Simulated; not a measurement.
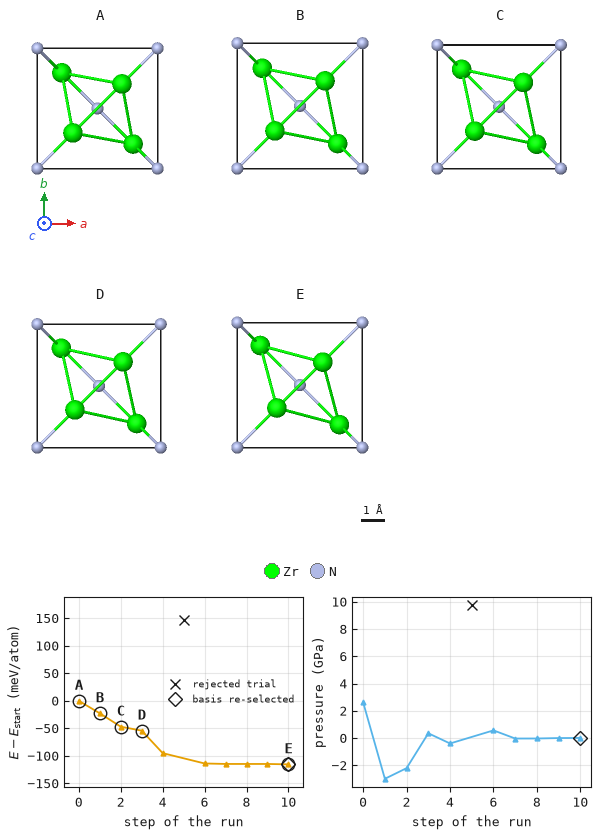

Frames of a relaxation of a crystal of Zr2N (set up in P4_2/mnm), marked on the history of the run. A ball-and-stick model of the cell of the calculation, seen along the c axis.

Case: relaxed kmesh: [1, 1, 2] Gamma-centred.

These are results of DFT r2SCAN, scalar-relativistic, plane waves, PAW, not measurements. Settings: plane-wave cutoff 500 eV; k-point mesh 1 × 1 × 2; occupations gaussian; smearing width 0.1 eV; no spin polarisation; cell and atoms relaxed; force threshold 0.01 eV/Å; at most 60 steps.

**Describe the path.**

After 8 accepted moves (10 points after the start) the energy has fallen by 115 meV per atom. Largest force component: 0.76 eV/Å at the start, 0.00035 eV/Å at the end. The pressure goes from 2.62 to 0.01 GPa. The line search rejected the trial step at point 5 of the run, counted from 0. The SCF was repeated once at an unchanged geometry on a basis and grid sized afresh for the cell, which shifted the energy by 0.7 meV per atom at most. The largest moves relative to the cell, 0.16 Å, are those of Zr atoms. N stays in place. The volume changes by +4.6 %, with a = b 5.413 → 5.627 Å (+3.9 %), c 3.308 → 3.201 Å (−3.2 %). Among the contacts that change: N–Zr 2.267 → 2.519 Å, Zr–Zr 3.121 → 2.920 Å, Zr–Zr 3.211 → 3.322 Å, N–Zr 2.274 → 2.167 Å. The space group stays P4_2/mnm (No. 136). Cost: 25 s on 1 thread of Arm Neoverse V2, with other jobs on the host, peak memory 0.53 GiB. Energy changes below include the shifts from bases selected anew. From step 0 to 1: Zr atoms move most (0.03 Å), volume +3.3 %, energy −22.7 meV per atom. From step 1 to 2: Zr atoms move most (0.02 Å), volume −0.2 %, energy −24.3 meV per atom. From step 2 to 3: volume −1.1 %, energy −7.2 meV per atom. From step 3 to 10: Zr atoms move most (0.09 Å), volume +2.5 %, energy −61.2 meV per atom.

Limits of the set-up: the k-point mesh may be coarse for a cell with partly filled bands.
